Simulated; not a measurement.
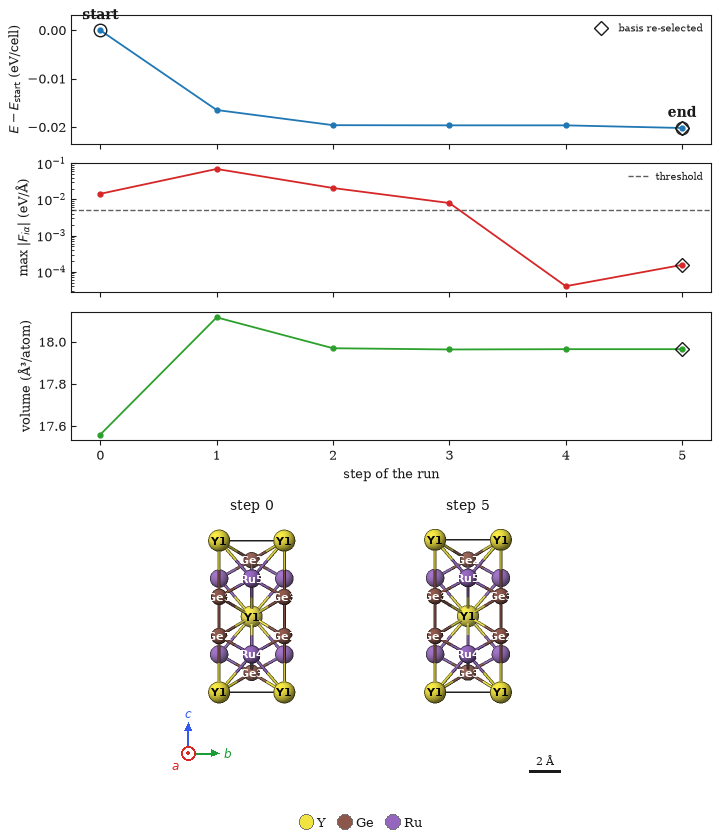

First and last geometry of a relaxation of a crystal of YGe₂Ru₂ (set up in I4/mmm), with the history of the run. The picture is a ball-and-stick view of the conventional cell (2 times the calculation's cell), seen along the a axis. Lengths and directions refer to the drawn axes.

Method: DFT PBE, scalar-relativistic, plane waves, PAW. Set-up: plane-wave cutoff 420 eV; k-point mesh 12 × 12 × 12; occupations gaussian; smearing width 0.1 eV; no spin polarisation; cell and atoms relaxed; force threshold 0.005 eV/Å; at most 80 steps.

### Did the run converge, and what did it change?

It converged. Over 4 accepted moves (5 points after the start) the energy falls by 20.2 meV per cell of the calculation. The largest force component goes from 0.014 to 0.00015 eV/Å. Pressure: 3.26 GPa at the start and 0.00 GPa at the end. The SCF was repeated once at an unchanged geometry on a basis and grid sized afresh for the cell, which shifted the energy by 0.5 meV per cell of the calculation at most. The largest moves relative to the cell, 0.013 Å, are those of Ge2 and Ge3. Ge3 goes along +c. Ru and Y stay in place. Cell: a = b 4.225 → 4.262 Å (+0.9 %), c 9.837 → 9.892 Å (+0.6 %). Volume +2.3 %. Among the contacts that change: Ge2–Ge3 2.538 → 2.578 Å, Y1–Ge2 3.246 → 3.278 Å, Y1–Ru4 3.242 → 3.264 Å, Ge2–Ru4 2.425 → 2.438 Å. The space group stays I4/mmm (No. 139).

Run time: a run of the PBE cell relaxation behind this (5 atoms in its input) took 8.4 min (wall time) on one thread of Intel Xeon at 2.5 GHz (Skylake/Cascade Lake), with a peak memory of 0.75 GiB. The command was `dft run input.yaml --threads 1 --pin off --max-ram 2560MiB --backend cpu --events-out ev --progress --plain --runs-dir out`. The host was shared with other jobs. The program was a development build.
